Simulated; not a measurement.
Hf3N2

```
Hf N
1.0
     3.19335    0.00000    0.00000
    -1.59667    2.76552    0.00000
     0.00000    0.00000   23.12457
Hf N
9 6
Direct
  0.66667 0.33333 0.11231
  0.33333 0.66667 0.44564
  0.00000 0.00000 0.77898
  0.00000 0.00000 0.22102
  0.66667 0.33333 0.55436
  0.33333 0.66667 0.88769
  0.00000 0.00000 0.00000
  0.66667 0.33333 0.33333
  0.33333 0.66667 0.66667
  0.33333 0.66667 0.27780
  0.00000 0.00000 0.61113
  0.66667 0.33333 0.94446
  0.33333 0.66667 0.05554
  0.00000 0.00000 0.38887
  0.66667 0.33333 0.72220
```

Space group R-3m; a cell that goes back to a database of computed crystals (as listed there, or changed since), not necessarily the ambient phase.

Level of theory: DFT PBEsol, scalar-relativistic, plane waves, PAW.

Question: Predict the valence pseudo-density and electron localisation function between the atoms.

Answer: Hf–N (2.25 Å): ρ is about 0.54 e/Å³ halfway; the ELF peaks at about 0.80 in the valence shell of N, 0.6 Å from its nucleus, and drops to about 0.15 between the two atoms; no shared electron pair shows on this line.
Hf–Hf (3.12 Å): ρ is about 0.21 e/Å³ halfway; the ELF is about 0.30 at the midpoint: no localised pair shows between them.
Hf–Hf (3.18 Å): ρ is about 0.18 e/Å³ halfway; the ELF is about 0.15 at the midpoint (no localised pair shows between them).
The ELF has a maximum of about 0.85 in the space between the atoms, 1.9 Å from four Hf atoms, on no atom or two-centre bond.

Question: Metal or insulator at this level of theory?

Answer: It is metallic or semimetallic at this level of theory: no gap opens.

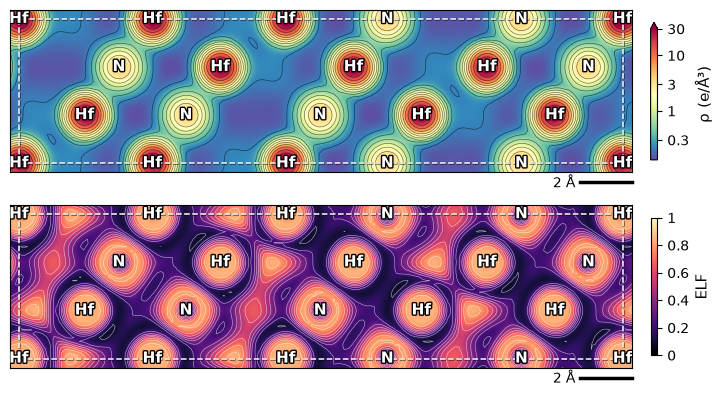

Computed valence pseudo-density and electron localisation function on the (110) plane of the conventional cell, in this order. 

The density is the valence pseudo-density of a PAW calculation; it isn't the true density close to the nuclei.

Cost: a run of the PBEsol cell relaxation behind this (5 atoms in its input) took 8.6 min of wall time on 2 threads of Intel Xeon at 2.5 GHz (Skylake/Cascade Lake), with a peak memory of 0.79 GiB. Launch command: `dft run input.yaml --threads 2 --pin off --max-ram 5120MiB --backend cpu --events-out ev --progress --plain --runs-dir out`. The host was shared with other jobs. The program was a development build.
